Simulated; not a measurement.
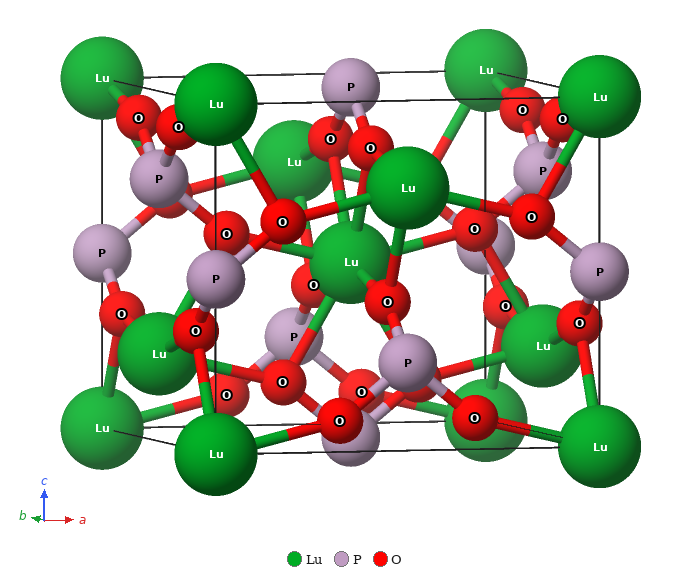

The image is a ball-and-stick drawing of a crystal, viewed from a general direction. Lines trace the edges of the conventional unit cell.

Bond cut-offs: Lu–O up to 2.85 Å, O–P up to 2.01 Å (cut-off distances).

The composition is LuPO$_{4}$.

**What does the coordination shell of Lu look like?**

Each Lu has eight O.

**Give the coordination environment of O.**

Two Lu and one P.

**In how many dimensions do the bonds extend?**

The bonds build a three-dimensional framework.

The model was built from a structure as deposited in the Crystallography Open Database. Earlier steps of the study may have refined or changed the cell and positions. A calculation with the program used it as input.

At this level of theory the cell isn't at rest (compressed, at 8 GPa and force components up to 0.7 eV/Å), so its distances can differ from those at equilibrium, the more so the softer the solid.

Run time: the run behind this (12 atoms in its input) took 18 s of wall time on one thread of Arm Neoverse V2. The host was shared with other jobs. The program was a development build.
